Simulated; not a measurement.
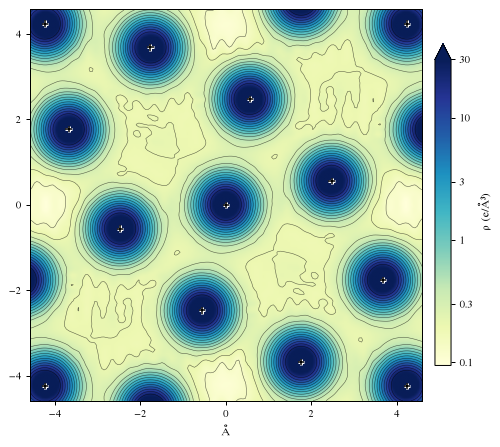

The valence pseudo-density on a plane through atoms (crosses mark nuclei in the plane).

The calculation used an electronic-structure code, DFT PBE, scalar-relativistic, plane waves, PAW.

Candidates:
A. BaCu13, a = 8.48 Å, b = 8.48 Å, c = 8.48 Å, α = 60.00°, β = 60.00°, γ = 60.00°. Space group Fm-3c; a structure from a database of computed crystals, not necessarily the ambient phase; changed on purpose from its base cell (volume × 1.06, shape and atoms relaxed); computed pressure about −5 GPa in this cell; computed without spin polarisation.
B. SnO2, a = 4.83 Å, b = 4.83 Å, c = 3.24 Å, α = 90.00°, β = 90.00°, γ = 90.00°. Space group P4₂/mnm; a structure from a database of computed crystals, not necessarily the ambient phase.
C. GaN, a = 3.22 Å, b = 3.22 Å, c = 5.24 Å, α = 90.00°, β = 90.00°, γ = 120.00°. Space group P6₃mc; a structure from a database of computed crystals, not necessarily the ambient phase.

> Which candidate gave the map?

Candidate A: BaCu13 on the (101) plane of the calculation cell, which holds Cu. Cu–Cu (2.54 Å): ρ is about 0.27 e/Å³ halfway. Cu–Cu (2.62 Å): the density is about 0.25 e/Å³ at the midpoint.

Wall times: PBE cell relaxation (2 runs, 4 to 6 atoms), 42 to 63 s each on one thread; PBE relaxation (28 atoms), 4.2 min on 4 threads. They ran on Arm Neoverse V1 or Intel Xeon 6975P-C (Granite Rapids). The times give a sense of scale, and aren't a controlled comparison. The hosts were shared, so the times are rough. The program was a development build.
